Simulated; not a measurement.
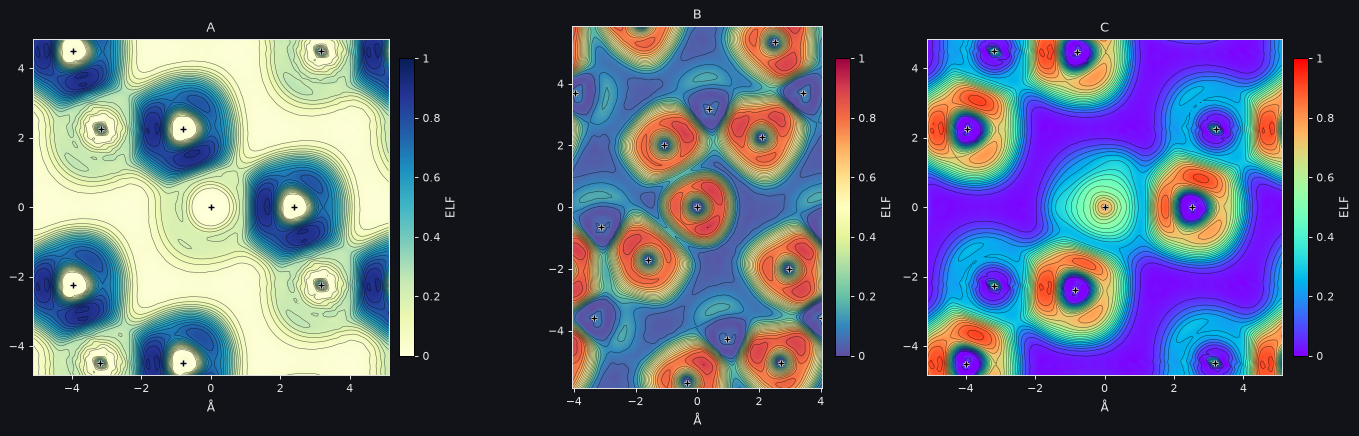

The electron localisation function of 3 systems, each on a plane through atoms (crosses mark nuclei in the plane).

Computed with DFT PBE, scalar-relativistic, plane waves, PAW.

System 1: SrAl17N18 (cell with a defect), the (101̄) plane of the calculation cell. Spin-polarised.

```
Sr Al N
1.0
     4.69531   -2.71084   -5.01802
    -4.69531   -2.71084   -5.01802
     0.00000    5.42167   -5.01802
Sr Al N
1 17 18
Direct
  0.27692 0.27692 0.94358
  0.93900 0.28018 0.28069
  0.61403 0.93900 0.94684
  0.61403 0.28018 0.60567
  0.28018 0.93900 0.28069
  0.93900 0.61403 0.94684
  0.95043 0.95043 0.61709
  0.61192 0.61192 0.27858
  0.28018 0.61403 0.60567
  0.87866 0.21828 0.88495
  0.56347 0.22009 0.23013
  0.21828 0.87866 0.88495
  0.21828 0.21828 0.54533
  0.89052 0.89052 0.22426
  0.56347 0.56347 0.88676
  0.55759 0.89052 0.55719
  0.22009 0.56347 0.23013
  0.89052 0.55759 0.55719
  0.12089 0.12089 0.78756
  0.82257 0.15272 0.14872
  0.48205 0.82257 0.81939
  0.48205 0.15272 0.48924
  0.15272 0.82257 0.14872
  0.82257 0.48205 0.81939
  0.81966 0.81966 0.48632
  0.48170 0.48170 0.14837
  0.15272 0.48205 0.48924
  0.06273 0.46001 0.12667
  0.76233 0.43003 0.42900
  0.46001 0.06273 0.12667
  0.46001 0.46001 0.72940
  0.09451 0.09451 0.41672
  0.76233 0.76233 0.09669
  0.75005 0.09451 0.76118
  0.43003 0.76233 0.42900
  0.09451 0.75005 0.76118
```

System 2: ZnGa15P16 (cell with a defect), the (001) plane of the calculation cell. Spin-polarised.

```
Zn Ga P
1.0
    -5.50512   -5.50512    5.50512
     5.50512    5.50512    5.50512
    -5.50512    5.50512   -5.50512
Zn Ga P
1 15 16
Direct
  0.25000 0.50000 0.25000
  0.50079 0.50000 0.00104
  0.25000 0.75079 0.00104
  0.75000 0.50000 0.75000
  0.49896 0.74896 0.74975
  0.25000 0.00000 0.75000
  0.00104 0.50000 0.50079
  0.74975 0.74896 0.49896
  0.49896 0.99975 0.49896
  0.25000 0.25104 0.50079
  0.00104 0.75079 0.25000
  0.75000 0.00000 0.25000
  0.50079 0.25104 0.25000
  0.99921 0.00025 0.99921
  0.75025 0.24921 0.99921
  0.99921 0.24921 0.75025
  0.00012 0.25012 0.00012
  0.25000 0.25011 0.75098
  0.00011 0.50000 0.75098
  0.49989 0.25086 0.49989
  0.25000 0.50000 0.49988
  0.00086 0.74989 0.49989
  0.75098 0.25011 0.25000
  0.49988 0.50000 0.25000
  0.25000 0.74988 0.25000
  0.00011 0.00098 0.25000
  0.75098 0.50000 0.00011
  0.49989 0.74989 0.00086
  0.25000 0.00098 0.00011
  0.74902 0.74914 0.74902
  0.49914 0.99902 0.74902
  0.74902 0.99902 0.49914
```

System 3: Ga15HgP16 (cell with a defect), the (101̄) plane of the calculation cell. Spin-polarised.

### Match each panel to its system.

Panel A is system 2, ZnGa15P16: the plane holds Zn, Ga and P. Ga–P (2.38 Å): the ELF peaks at about 0.90 in the valence shell of P, 0.7 Å from its nucleus, and is about 0.75 at the midpoint. Panel B is system 1, SrAl17N18: the plane holds Sr, Al and N. Al–N (1.85 Å): the ELF peaks at about 0.90 between the atoms. Panel C is system 3, Ga15HgP16: the plane holds Hg, Ga and P. Ga–P (2.37 Å): the ELF peaks at about 0.90 in the valence shell of P, 0.9 Å from its nucleus, and is about 0.75 at the midpoint.

Time and hardware: 3 timed runs behind this (PBE relaxation; inputs of 32 to 36 atoms) needed 39 to 54 s of wall time each, on 8 threads of Arm Neoverse V1. Launch command: `dft run input.yaml --threads 8 --pin off --max-ram 16384MiB --backend cpu --events-out ev --progress --plain --runs-dir out`. The hosts were shared with other jobs. The program was a development build.
